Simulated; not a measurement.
**Run report: W3HC3, geometry relaxation (part 1 of 2)**

W3HC3 (slab, 7 atoms in the cell), computed with DFT PBEsol, scalar-relativistic, plane waves, PAW, no spin polarisation.

The structure derives from an entry of the Crystallography Open Database. The input holds or restrains some coordinates. It belongs to a series of runs on one base structure; here: H put at a top W site.

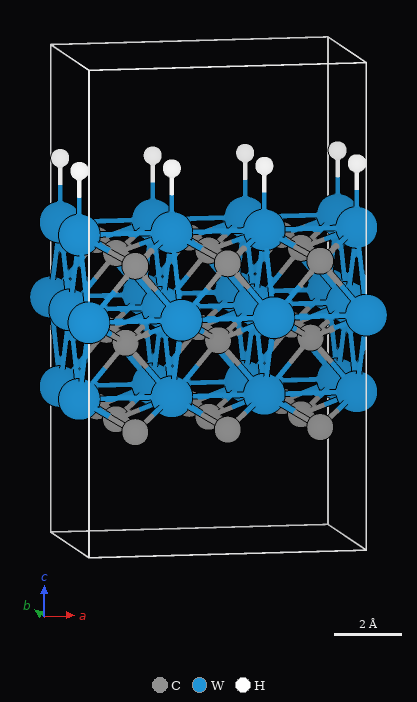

Fig. 1: The input geometry (ball-and-stick view of the 3 × 2 repeat of the cell, with the vacuum cut short, seen slightly off an axis). An atom can appear more than once, as a periodic image.

## Results in brief

| quantity | value |
| --- | --- |
| outcome | converged under the restraints of the input |
| electrons treated | 55 |
| free energy | −31522.4103 eV |
| work function, top face | 6.13 eV |
| work function, bottom face | 5.95 eV |
| Fermi energy | 2.227 eV |
| gap on the k-point mesh | none (metallic) |
| final volume | 203.72 Å³ |
| work function (upper face) | 6.13 eV |
| largest force (length of the vector) at the end, held atoms and coordinates included | 2.680 eV/Å |
| hardware | 2 threads of Intel Xeon (Sapphire Rapids), 32 GiB of memory available, shared host |
| wall time | 49 s (CPU time 97 s) |
| peak memory | 0.59 GiB |

The program warns: the exchange-correlation potential is rough where the density is thin. Spin–orbit coupling is left out, which matters for W.

## The input
```yaml
crystal:
  lattice:
    - [2.8276119036, 0.0, 0.0]
    - [0.0, 2.898413667, 0.0]
    - [0.0, 0.0, 24.856899688]
  atoms:
    - { symbol: C, position: [0.5, 0.0, 0.3419573683] }
    - { symbol: W, position: [0.0, 0.5, 0.3756180406] }
    - { symbol: C, position: [0.5, 0.5, 0.4429393853] }
    - { symbol: W, position: [0.0, 0.0, 0.4766289979] }
    - { symbol: C, position: [0.5, 0.0, 0.5443159532] }
    - { symbol: W, position: [0.0, 0.5, 0.5755390938] }
    - { symbol: H, position: [0.0, 0.5, 0.6535858343] }
basis:
  ecutwfc: 420
kpoints:
  mp_grid: { grid: [10, 10, 1] }
hamiltonian:
  xc: pbesol
scf:
  occupations: { method: gaussian, width: 0.1 }
output:
  forces: true
  eigenvalues: true
  write_density: true
  write_potential: true
  elf: true
  volumetric_format: npy
relax:
  adjacent_minimum: "off"
  f_tol: 0.03
  max_steps: 70
  constraints: [{ sites: [0, 1, 2] }]
efield:
  axis: 3
  dipole_correction: true
  ramp_width: 0.04
```

Command:
```bash
dft run input.yaml --threads 2 --pin off --max-ram 5120MiB --backend cpu --events-out ev --progress --plain --runs-dir out
```

## What the program printed
```
Engine: dft, x86_64-unknown-linux-gnu
Pseudopotentials: kind: paw
Pseudopotential: C, paw, valence charge 4, recommended cutoff 420 eV (normal), C.paw
Pseudopotential: W, paw, valence charge 14, recommended cutoff 420 eV (normal), W.paw
Pseudopotential: H, paw, valence charge 1, recommended cutoff 420 eV (normal), H.paw
Functional definition: PBEsol
  exchange = pbesol_x
  correlation = pbesol_c
Crystal: 7 atoms, lattice volume = 203.717 Å³
Basis set: ecut = 420 eV, 3979 PW (Γ), exchange–correlation on 40×40×360 points (8 copies of the dense FFT grid, shifted against one another)
Bands: 35, of which v1, the nominal top of the filled ones, is band 28 counted from 1 (27 counted from 0)
Symmetry: 4 space group operations
Space group: Pmm2 (ITA 25), of the structure as read, at distance tolerance 5.9e-5 Å
k-points: 36 of 100
Non-local potential: C, projectors of the file, l = 0: 2, l = 1: 2, l = 2: 1
Non-local potential: W, projectors of the file, l = 0: 3, l = 1: 2, l = 2: 2, l = 3: 1
Non-local potential: H, projectors of the file, l = 0: 2, l = 1: 1
PAW form: soft (Blöchl's): semilocal exchange-correlation on the pseudo side does not see the compensation charge
PAW frozen core: C, regenerated for the run's functional, and the local potential with it (the file was generated under x = pbe(κ = 0.804, μ = 0.2195149727645171), c = pbe(β = 0.06672455060314922))
PAW frozen core: W, regenerated for the run's functional, and the local potential with it (the file was generated under x = pbe(κ = 0.804, μ = 0.2195149727645171), c = pbe(β = 0.06672455060314922))
PAW one-centre angular grid: C, 110 points (default); XC on 64 Gauss nodes
PAW one-centre angular grid: W, 590 points (default); XC on 64 Gauss nodes
PAW one-centre angular grid: H, 110 points (default); XC on 64 Gauss nodes
Initial density: superposition of atomic densities (neutral atoms: chi_scale 0, normalization atom), corrected by the library's trained network
Initial wavefunctions: pseudopotential atomic-orbital guess
Functional: x = pbesol(κ = 0.804, μ = 0.12345679012345678), c = pbesol(β = 0.046)
SCF iter   1: F=—  HF=-31522.829216 eV  |F-HF|=—  |Δ(HF+E_count)|=         —  Δρ=2.17e-2  dr2=2.45e1  ethr=1.77e-3  p=-0.047 e·Å  D=-4.16e-2 V/Å  ΔV_dip=1.03 eV  dr2_dipole=9.36e0  V_vac-E_F(+/−)=6.63/5.59 eV  ⟨swp⟩=8.2  Hψ=6931  notcnv=0
efield: sawtooth ramp at fractional position 0.9778 (placed from the atoms, in the widest stretch of the axis that holds none; the zero of the levels goes with the place), width 0.0400; the density the first Hamiltonian is built on has a dipole p = -0.047 e·Å; the dipole correction subtracts the counter field D = -4.16e-2 V/Å, which shifts the + side's vacuum level by +1.03 eV against the − side's; the planar-averaged density in the ramp window peaks in size at 1.5e-5 e/Å³
preconditioner: auto → LDOS  [insulator: Δε(μ)=0.154 eV  Ē_g=7.903 eV  σ=0.100 eV  W_gap=0.65  n_scr=22 (ndim 8)  ℏωp=14.5 eV  f_vac=0.599  D(μ)=1.91/eV (n_scr^D=10)  ε∞_Penn≈4.4  β→1.0]
SCF iter   2: F=—  HF=-31522.864967 eV  |F-HF|=—  |Δ(HF+E_count)|=   3.58e-2  Δρ=2.31e-2  dr2=2.20e1  ethr=1.77e-3  p=0.015 e·Å  D=1.37e-2 V/Å  ΔV_dip=-0.34 eV  dr2_dipole=6.92e0  V_vac-E_F(+/−)=5.77/6.12 eV  ⟨swp⟩=3.2  Hψ=2477  notcnv=0  defer=66
SCF iter   3: F=—  HF=-31522.306203 eV  |F-HF|=—  |Δ(HF+E_count)|=   5.59e-1  Δρ=8.06e-3  dr2=2.09e0  ethr=1.77e-3  p=-0.005 e·Å  D=-4.59e-3 V/Å  ΔV_dip=0.11 eV  dr2_dipole=5.79e-1  V_vac-E_F(+/−)=6.12/6.01 eV  ⟨swp⟩=2.8  Hψ=2160  notcnv=0  defer=60
SCF iter   4: F=—  HF=-31522.254391 eV  |F-HF|=—  |Δ(HF+E_count)|=   5.18e-2  Δρ=3.48e-3  dr2=3.01e-1  ethr=1.77e-3  p=-0.011 e·Å  D=-9.57e-3 V/Å  ΔV_dip=0.24 eV  dr2_dipole=1.20e-1  V_vac-E_F(+/−)=6.12/5.88 eV  ⟨swp⟩=2.2  Hψ=1438  notcnv=0  defer=61
SCF iter   5: F=—  HF=-31522.250043 eV  |F-HF|=—  |Δ(HF+E_count)|=   4.35e-3  Δρ=1.03e-3  dr2=2.59e-3  ethr=5.47e-4  p=-0.007 e·Å  D=-6.47e-3 V/Å  ΔV_dip=0.16 eV  dr2_dipole=1.47e-5  V_vac-E_F(+/−)=6.09/5.93 eV  ⟨swp⟩=1.6  Hψ=1514  notcnv=0  defer=64
SCF iter   6: F=—  HF=-31522.248778 eV  |F-HF|=—  |Δ(HF+E_count)|=   1.27e-3  Δρ=5.45e-4  dr2=4.11e-3  ethr=4.70e-6  p=-0.008 e·Å  D=-6.89e-3 V/Å  ΔV_dip=0.17 eV  dr2_dipole=1.48e-3  V_vac-E_F(+/−)=6.11/5.94 eV  ⟨swp⟩=2.8  Hψ=2122  notcnv=0  defer=65
SCF iter   7: F=—  HF=-31522.248713 eV  |F-HF|=—  |Δ(HF+E_count)|=   6.43e-5  Δρ=2.31e-4  dr2=7.78e-4  ethr=4.70e-6  p=-0.008 e·Å  D=-6.75e-3 V/Å  ΔV_dip=0.17 eV  dr2_dipole=2.77e-4  V_vac-E_F(+/−)=6.11/5.94 eV  ⟨swp⟩=1.0  Hψ=1189  notcnv=0  defer=65
SCF iter   8: F=—  HF=-31522.248711 eV  |F-HF|=—  |Δ(HF+E_count)|=   2.20e-6  Δρ=6.04e-5  dr2=5.53e-5  ethr=1.42e-6  p=-0.007 e·Å  D=-6.57e-3 V/Å  ΔV_dip=0.16 eV  dr2_dipole=1.68e-5  V_vac-E_F(+/−)=6.11/5.95 eV  ⟨swp⟩=1.7  Hψ=1355  notcnv=0  defer=65
SCF iter   9: F=-31522.248715 eV  HF=-31522.248716 eV  |F-HF|=2.86e-7  |Δ(HF+E_count)|=   4.45e-6  Δρ=2.41e-5  dr2=1.74e-6  ethr=4.09e-8  p=-0.007 e·Å  D=-6.48e-3 V/Å  ΔV_dip=0.16 eV  dr2_dipole=1.80e-7  V_vac-E_F(+/−)=6.11/5.95 eV  ⟨swp⟩=25.7  Hψ=14980  notcnv=0
SCF 1 converged in 9 iterations: F = -31522.248715 eV  dr2 = 1.74e-6
  Residual-converged pass: ⟨swp⟩=1.0  Hψ=1404  notcnv=0  max |occ|·‖R‖ = 6.9e-9 eV (tolerance 1.0e-8 eV)  dr2=1.74e-6  dr2_onsite=1.01e-8  max |Δocc| = 6.1e-10
  greatest PAW one-centre occupation: 1.000 electrons in one spin orbital (limit 2), on the W atom at site 1 (counted from 0), in its partial waves of l = 0
relax step   1: F+E_penalty+E_count = -31522.24871545 eV  Δ(F+E_penalty+E_count) = +0.000e0 eV  max|allowed force component| = 1.785e0 eV/Å  Δτ_max = 0.0000 Å  (9 SCF iters, dr2 threshold 2.25e-5 eV, accepted)
Initial density: handed on by an earlier stage of this run
Initial wavefunctions: those handed on with the density
SCF iter   1: F=—  HF=-31522.412611 eV  |F-HF|=—  |Δ(HF+E_count)|=         —  Δρ=1.30e-2  dr2=2.48e0  ethr=3.10e-3  p=-0.007 e·Å  D=-6.48e-3 V/Å  ΔV_dip=0.16 eV  dr2_dipole=7.15e-1  V_vac-E_F(+/−)=6.18/6.02 eV  ⟨swp⟩=5.4  Hψ=3636  notcnv=0  defer=48
efield: sawtooth ramp at fractional position 0.9778 (handed on by an earlier solve), width 0.0400; the density the first Hamiltonian is built on has a dipole p = -0.007 e·Å; the dipole correction subtracts the counter field D = -6.48e-3 V/Å, which shifts the + side's vacuum level by +0.16 eV against the − side's; the planar-averaged density in the ramp window peaks in size at 2.7e-6 e/Å³
preconditioner: auto → LDOS  [metal: Δε(μ)=0.026 eV  Ē_g=7.861 eV  σ=0.100 eV  W_gap=0.15  n_scr=22 (ndim 8)  ℏωp=14.5 eV  f_vac=0.600  D(μ)=3.76/eV (n_scr^D=14)  β→1.0]
SCF iter   2: F=—  HF=-31522.322189 eV  |F-HF|=—  |Δ(HF+E_count)|=   9.04e-2  Δρ=5.15e-3  dr2=1.48e-1  ethr=3.10e-3  p=-0.008 e·Å  D=-6.98e-3 V/Å  ΔV_dip=0.17 eV  dr2_dipole=1.32e-2  V_vac-E_F(+/−)=6.11/5.94 eV  ⟨swp⟩=2.0  Hψ=1989  notcnv=0  defer=73
SCF iter   3: F=—  HF=-31522.306135 eV  |F-HF|=—  |Δ(HF+E_count)|=   1.61e-2  Δρ=1.94e-3  dr2=2.31e-2  ethr=2.69e-4  p=-0.008 e·Å  D=-7.11e-3 V/Å  ΔV_dip=0.18 eV  dr2_dipole=2.69e-3  V_vac-E_F(+/−)=6.13/5.96 eV  ⟨swp⟩=2.7  Hψ=2257  notcnv=0  defer=82
SCF iter   4: F=—  HF=-31522.303558 eV  |F-HF|=—  |Δ(HF+E_count)|=   2.58e-3  Δρ=4.38e-4  dr2=7.45e-4  ethr=4.19e-5  p=-0.008 e·Å  D=-7.19e-3 V/Å  ΔV_dip=0.18 eV  dr2_dipole=6.24e-6  V_vac-E_F(+/−)=6.13/5.95 eV  ⟨swp⟩=2.1  Hψ=1649  notcnv=0  defer=74
SCF iter   5: F=—  HF=-31522.303672 eV  |F-HF|=—  |Δ(HF+E_count)|=   1.14e-4  Δρ=1.80e-4  dr2=8.24e-5  ethr=1.35e-6  p=-0.008 e·Å  D=-6.83e-3 V/Å  ΔV_dip=0.17 eV  dr2_dipole=8.69e-6  V_vac-E_F(+/−)=6.13/5.96 eV  ⟨swp⟩=2.6  Hψ=2184  notcnv=0  defer=74
SCF iter   6: F=-31522.303670 eV  HF=-31522.303679 eV  |F-HF|=9.39e-6  |Δ(HF+E_count)|=   6.87e-6  Δρ=4.79e-5  dr2=1.30e-5  ethr=1.50e-7  p=-0.008 e·Å  D=-6.71e-3 V/Å  ΔV_dip=0.17 eV  dr2_dipole=1.94e-6  V_vac-E_F(+/−)=6.13/5.96 eV  ⟨swp⟩=24.9  Hψ=16185  notcnv=0
SCF 2 converged in 6 iterations: F = -31522.303670 eV  dr2 = 1.30e-5
relax step   2: F+E_penalty+E_count = -31522.30366958 eV  Δ(F+E_penalty+E_count) = -5.495e-2 eV  max|allowed force component| = 2.169e0 eV/Å  Δτ_max = 0.1948 Å  (6 SCF iters, dr2 threshold 1.00e-4 eV, accepted)
iter 1 solved again at ethr=7.86e-4 eV; its pass at ethr=3.10e-3 eV (dr2=4.32e-1 eV) is discarded
SCF iter   1: F=—  HF=-31522.428499 eV  |F-HF|=—  |Δ(HF+E_count)|=         —  Δρ=5.82e-3  dr2=4.14e-1  ethr=7.86e-4  p=-0.008 e·Å  D=-6.71e-3 V/Å  ΔV_dip=0.17 eV  dr2_dipole=1.11e-1  V_vac-E_F(+/−)=6.11/5.95 eV  ⟨swp⟩=1.4  Hψ=4177  notcnv=0  defer=76
efield: sawtooth ramp at fractional position 0.9778 (handed on by an earlier solve), width 0.0400; the density the first Hamiltonian is built on has a dipole p = -0.008 e·Å; the dipole correction subtracts the counter field D = -6.71e-3 V/Å, which shifts the + side's vacuum level by +0.17 eV against the − side's; the planar-averaged density in the ramp window peaks in size at 2.3e-6 e/Å³
preconditioner: auto → LDOS  [metal: Δε(μ)=0.046 eV  Ē_g=7.916 eV  σ=0.100 eV  W_gap=0.26  n_scr=22 (ndim 8)  ℏωp=14.5 eV  f_vac=0.601  D(μ)=5.09/eV (n_scr^D=16)  β→1.0]
SCF iter   2: F=—  HF=-31522.411205 eV  |F-HF|=—  |Δ(HF+E_count)|=   1.73e-2  Δρ=2.09e-3  dr2=1.59e-2  ethr=7.54e-4  p=-0.009 e·Å  D=-8.23e-3 V/Å  ΔV_dip=0.20 eV  dr2_dipole=1.04e-3  V_vac-E_F(+/−)=6.17/5.97 eV  ⟨swp⟩=2.1  Hψ=1707  notcnv=0  defer=76
SCF iter   3: F=—  HF=-31522.409960 eV  |F-HF|=—  |Δ(HF+E_count)|=   1.25e-3  Δρ=1.51e-3  dr2=1.34e-2  ethr=2.88e-5  p=-0.008 e·Å  D=-7.06e-3 V/Å  ΔV_dip=0.18 eV  dr2_dipole=1.11e-3  V_vac-E_F(+/−)=6.13/5.96 eV  ⟨swp⟩=3.1  Hψ=2595  notcnv=0  defer=76
SCF iter   4: F=—  HF=-31522.408127 eV  |F-HF|=—  |Δ(HF+E_count)|=   1.83e-3  Δρ=2.49e-4  dr2=3.79e-4  ethr=2.43e-5  p=-0.008 e·Å  D=-7.17e-3 V/Å  ΔV_dip=0.18 eV  dr2_dipole=1.39e-5  V_vac-E_F(+/−)=6.14/5.96 eV  ⟨swp⟩=2.0  Hψ=1670  notcnv=0  defer=76
SCF iter   5: F=—  HF=-31522.408213 eV  |F-HF|=—  |Δ(HF+E_count)|=   8.61e-5  Δρ=1.02e-4  dr2=3.26e-5  ethr=1.82e-7  p=-0.008 e·Å  D=-7.25e-3 V/Å  ΔV_dip=0.18 eV  dr2_dipole=4.12e-8  V_vac-E_F(+/−)=6.13/5.95 eV  ⟨swp⟩=23.8  Hψ=15932  notcnv=0
SCF iter   6: F=-31522.408209 eV  HF=-31522.408216 eV  |F-HF|=6.49e-6  |Δ(HF+E_count)|=   2.77e-6  Δρ=3.04e-5  dr2=7.03e-6  ethr=5.92e-8  p=-0.008 e·Å  D=-7.27e-3 V/Å  ΔV_dip=0.18 eV  dr2_dipole=1.35e-6  V_vac-E_F(+/−)=6.13/5.95 eV  ⟨swp⟩=17.6  Hψ=14736  notcnv=0
SCF 3 converged in 6 iterations: F = -31522.408209 eV  dr2 = 7.03e-6
relax step   3: F+E_penalty+E_count = -31522.40820910 eV  Δ(F+E_penalty+E_count) = -1.045e-1 eV  max|allowed force component| = 2.130e-1 eV/Å  Δτ_max = 0.0612 Å  (6 SCF iters, dr2 threshold 1.00e-4 eV, accepted)
SCF iter   1: F=—  HF=-31522.410939 eV  |F-HF|=—  |Δ(HF+E_count)|=         —  Δρ=8.89e-4  dr2=4.34e-3  ethr=5.89e-4  p=-0.008 e·Å  D=-7.27e-3 V/Å  ΔV_dip=0.18 eV  dr2_dipole=1.03e-3  V_vac-E_F(+/−)=6.13/5.94 eV  ⟨swp⟩=1.7  Hψ=1913  notcnv=0  defer=41
efield: sawtooth ramp at fractional position 0.9778 (handed on by an earlier solve), width 0.0400; the density the first Hamiltonian is built on has a dipole p = -0.008 e·Å; the dipole correction subtracts the counter field D = -7.27e-3 V/Å, which shifts the + side's vacuum level by +0.18 eV against the − side's; the planar-averaged density in the ramp window peaks in size at 1.8e-6 e/Å³
preconditioner: auto → LDOS  [metal: Δε(μ)=0.022 eV  Ē_g=7.895 eV  σ=0.100 eV  W_gap=0.12  n_scr=22 (ndim 8)  ℏωp=14.5 eV  f_vac=0.600  D(μ)=5.64/eV (n_scr^D=32)  β→1.0]
SCF iter   2: F=—  HF=-31522.410503 eV  |F-HF|=—  |Δ(HF+E_count)|=   4.36e-4  Δρ=3.77e-4  dr2=4.28e-4  ethr=7.89e-6  p=-0.008 e·Å  D=-7.35e-3 V/Å  ΔV_dip=0.18 eV  dr2_dipole=4.60e-5  V_vac-E_F(+/−)=6.13/5.95 eV  ⟨swp⟩=2.5  Hψ=2012  notcnv=0  defer=45
SCF iter   3: F=—  HF=-31522.410279 eV  |F-HF|=—  |Δ(HF+E_count)|=   2.23e-4  Δρ=1.56e-4  dr2=7.74e-5  ethr=7.79e-7  p=-0.008 e·Å  D=-7.19e-3 V/Å  ΔV_dip=0.18 eV  dr2_dipole=4.33e-6  V_vac-E_F(+/−)=6.13/5.95 eV  ⟨swp⟩=3.0  Hψ=2509  notcnv=0  defer=45
SCF iter   4: F=—  HF=-31522.410261 eV  |F-HF|=—  |Δ(HF+E_count)|=   1.85e-5  Δρ=3.00e-5  dr2=2.89e-6  ethr=1.41e-7  p=-0.008 e·Å  D=-7.24e-3 V/Å  ΔV_dip=0.18 eV  dr2_dipole=1.45e-7  V_vac-E_F(+/−)=6.13/5.95 eV  ⟨swp⟩=2.2  Hψ=2046  notcnv=0  defer=45
SCF iter   5: F=-31522.410263 eV  HF=-31522.410262 eV  |F-HF|=3.69e-7  |Δ(HF+E_count)|=   1.68e-6  Δρ=1.40e-5  dr2=4.56e-7  ethr=5.16e-9  p=-0.008 e·Å  D=-7.24e-3 V/Å  ΔV_dip=0.18 eV  dr2_dipole=6.93e-9  V_vac-E_F(+/−)=6.13/5.95 eV  ⟨swp⟩=21.2  Hψ=13166  notcnv=0
SCF 4 converged in 5 iterations: F = -31522.410263 eV  dr2 = 4.56e-7
relax step   4: F+E_penalty+E_count = -31522.41026262 eV  Δ(F+E_penalty+E_count) = -2.054e-3 eV  max|allowed force component| = 2.549e-2 eV/Å  Δτ_max = 0.0200 Å  (5 SCF iters, dr2 threshold 2.84e-6 eV, accepted)
iter 1 solved again at ethr=8.23e-10 eV; its pass at ethr=3.10e-3 eV (dr2=4.53e-7 eV) is discarded
SCF iter   1: F=—  HF=-31522.410306 eV  |F-HF|=—  |Δ(HF+E_count)|=         —  Δρ=1.40e-5  dr2=4.56e-7  ethr=8.23e-10  p=-0.008 e·Å  D=-7.24e-3 V/Å  ΔV_dip=0.18 eV  dr2_dipole=7.20e-9  V_vac-E_F(+/−)=6.13/5.95 eV  ⟨swp⟩=1.0  Hψ=3384  notcnv=0
efield: sawtooth ramp at fractional position 0.9778 (handed on by an earlier solve), width 0.0400; the density the first Hamiltonian is built on has a dipole p = -0.008 e·Å; the dipole correction subtracts the counter field D = -7.24e-3 V/Å, which shifts the + side's vacuum level by +0.18 eV against the − side's; the planar-averaged density in the ramp window peaks in size at 1.6e-6 e/Å³
preconditioner: auto → LDOS  [metal: Δε(μ)=0.022 eV  Ē_g=7.894 eV  σ=0.100 eV  W_gap=0.12  n_scr=22 (ndim 8)  ℏωp=14.5 eV  f_vac=0.600  D(μ)=5.62/eV (n_scr^D=28)  β→1.0]
SCF iter   2: F=—  HF=-31522.410263 eV  |F-HF|=—  |Δ(HF+E_count)|=   4.38e-5  Δρ=7.14e-6  dr2=1.68e-7  ethr=8.23e-10  p=-0.008 e·Å  D=-7.24e-3 V/Å  ΔV_dip=0.18 eV  dr2_dipole=1.91e-8  V_vac-E_F(+/−)=6.13/5.95 eV  ⟨swp⟩=2.3  Hψ=1901  notcnv=0
SCF iter   3: F=-31522.410263 eV  HF=-31522.410263 eV  |F-HF|=5.25e-8  |Δ(HF+E_count)|=   1.25e-7  Δρ=4.14e-6  dr2=4.83e-8  ethr=1.82e-10  p=-0.008 e·Å  D=-7.24e-3 V/Å  ΔV_dip=0.18 eV  dr2_dipole=7.20e-10  V_vac-E_F(+/−)=6.13/5.95 eV  ⟨swp⟩=12.9  Hψ=10560  notcnv=0
SCF 5 converged in 3 iterations: F = -31522.410263 eV  dr2 = 4.83e-8
relax step   5: F+E_penalty+E_count = -31522.41026288 eV  Δ(F+E_penalty+E_count) = -2.557e-7 eV  max|allowed force component| = 2.556e-2 eV/Å  Δτ_max = 0.0000 Å  (3 SCF iters, accepted)
```

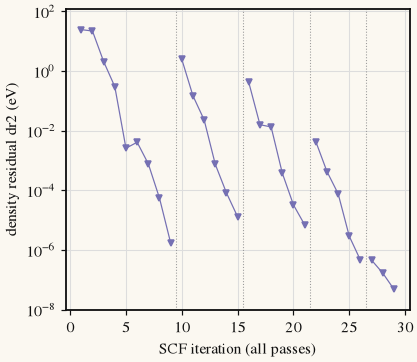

Fig. 2: Convergence of the self-consistent field: density residual dr2 against the SCF iteration. The dotted lines part the SCF passes of the relaxation: geometry steps, rejected trials and re-solves on a re-selected basis. The 5 passes take 3 to 9 iterations each, 29 in all.
